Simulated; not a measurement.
V3Co. A set of calculations on one system.

Space group Pm-3n; the calculation finds a residual pressure of about 4 GPa at this fixed cell; computed without spin polarisation. The cell comes from a database of computed structures, not from a measurement.

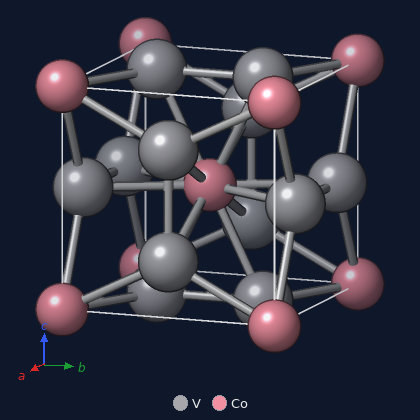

The conventional cell.

```cif
data_structure
_symmetry_space_group_name_H-M 'P 1'
_symmetry_Int_Tables_number 1
_cell_length_a 4.6205
_cell_length_b 4.6205
_cell_length_c 4.6205
_cell_angle_alpha 90.000
_cell_angle_beta 90.000
_cell_angle_gamma 90.000
_cell_volume 98.64
loop_
_atom_site_label
_atom_site_type_symbol
_atom_site_fract_x
_atom_site_fract_y
_atom_site_fract_z
_atom_site_occupancy
V1 V 0.50000 0.25000 0.00000 1
V2 V 0.50000 0.75000 0.00000 1
V3 V 0.25000 0.00000 0.50000 1
V4 V 0.75000 0.00000 0.50000 1
V5 V 0.00000 0.50000 0.25000 1
V6 V 0.00000 0.50000 0.75000 1
Co1 Co 0.50000 0.50000 0.50000 1
Co2 Co 0.00000 0.00000 0.00000 1
```

These are results of an electronic-structure code, DFT PBE, scalar-relativistic, plane waves, PAW, not measurements.

Core electrons are frozen (PAW), so the maps are meaningful between the atoms, not at the nuclei.

## 1. Bonding charge

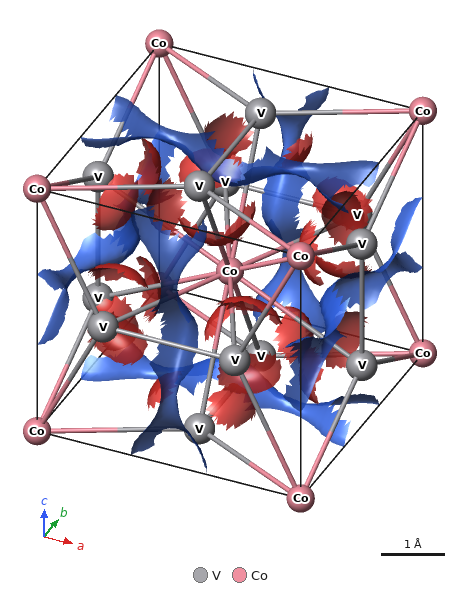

Density of the crystal less the sum of free-atom densities: blue surfaces at +0.04 and red ones at −0.04 e/Å³, in the conventional cell seen at an oblique angle (the regions close to the nuclei are left out). Cores are masked to 0.9 Å (V) and 0.8 Å (Co).

> Describe the bonding charge.

V–V (2.31 Å): Δρ is +0.1 e/Å³ at the midpoint (close to a masked core, so read it with care).
- Co–V (2.58 Å): Δρ is +0.03 e/Å³ at the midpoint.
- Over the whole cell, outside the masked cores, the largest gain lies at the edge of the masked core of V, and the largest loss lies there too, in other directions.
- The rearranged charge, half the integral of |Δρ|, is about 0.20 e an atom.
- Bader charges: V +0.48 and Co −1.44 e. Among metals such charges hang on how the charge between the atoms is shared out.

## 2. One group of states

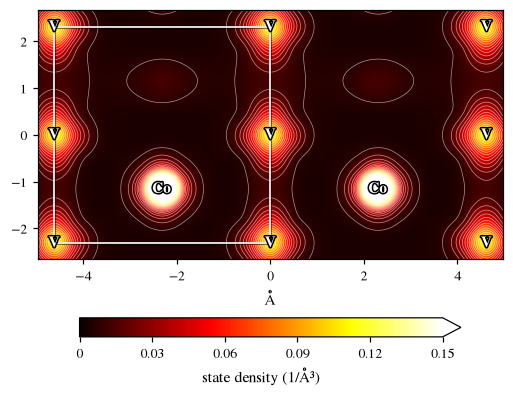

Density of the Kohn–Sham states from −1.2 to 0.0 eV about the Fermi level (the filled states just under the Fermi level), scaled to one electron a cell: a map on the (010) plane of the conventional cell.

> What is the character of these states?

Löwdin projections on the PAW files' atomic orbitals give V 3d (70 %) and Co 3d (20 %). In space (atomic cells sized by Bader volumes) the density divides as V about 70 % and Co about 30 %.

## 3. Change of volume

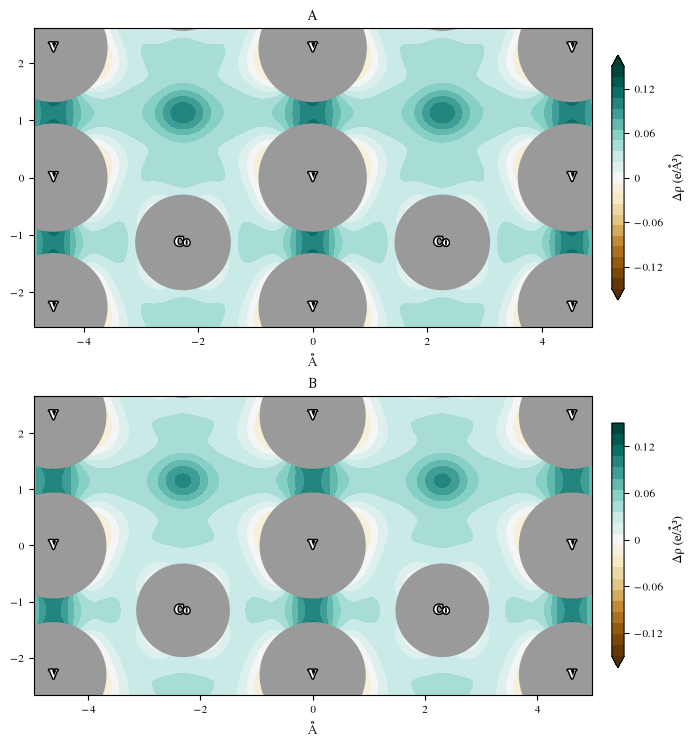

V3Co: deformation density on the (100) plane of the conventional cell at two volumes, with the same fractional coordinates and one colour scale. Grey discs cover the cores. Panel A has 94 % of the volume of panel B.

> How do bonds, bonding charge and pressure respond to this change of volume?

From B to A, Co–V goes from 2.58 to 2.53 Å, and Δρ at its midpoint from +0.028 to +0.030 e/Å³.
- The pressure is 4 GPa in B and 20 GPa in A.
- The rearranged charge is 0.20 e an atom in B and 0.20 e in A.

## 4. Moving an atom

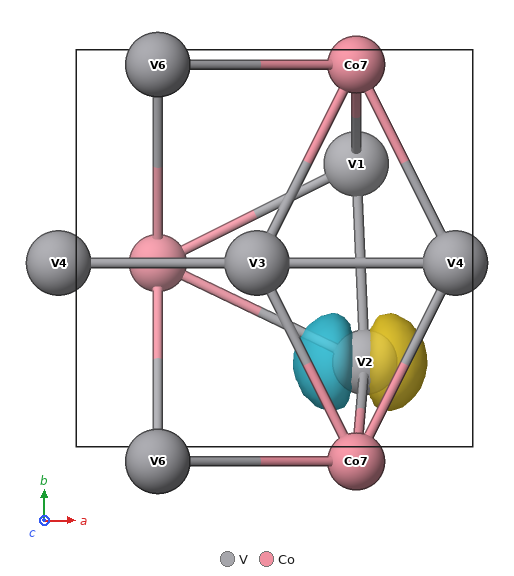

V3Co: one atom of the 8-atom cell (and its periodic copies) was moved a little. Density after less density before, yellow at +0.8 and cyan at −0.8 e/Å³, seen along the c axis; cell a = 4.62 Å, b = 4.62 Å, c = 4.62 Å, α = 90.00°, β = 90.00°, γ = 90.00°. The lobes lie largely inside the PAW sphere, where the density is a smoothed one.

> Which atom moved, and which way?

V2 moved towards the yellow lobe, to the right in the picture. In the run the shift was 0.10 Å along [1 0 0] in the axes of the cell drawn.

> What restoring force does the calculation give for this move?

The force on it changes by 1.10 eV/Å along the move, against it: a stiffness of about 11 eV/Å² for this sublattice shift.

## 5. Putting it together

The two pressures give a mean stiffness −ΔP/Δln V of about 258 GPa over this range, with the atoms held at their fractional positions.

Run times: 58 s (base cell), 23 s (state densities), 66 s (scaled cell) and 2.6 min (moved atom), on 2 threads of Arm Neoverse N1, on a shared host.
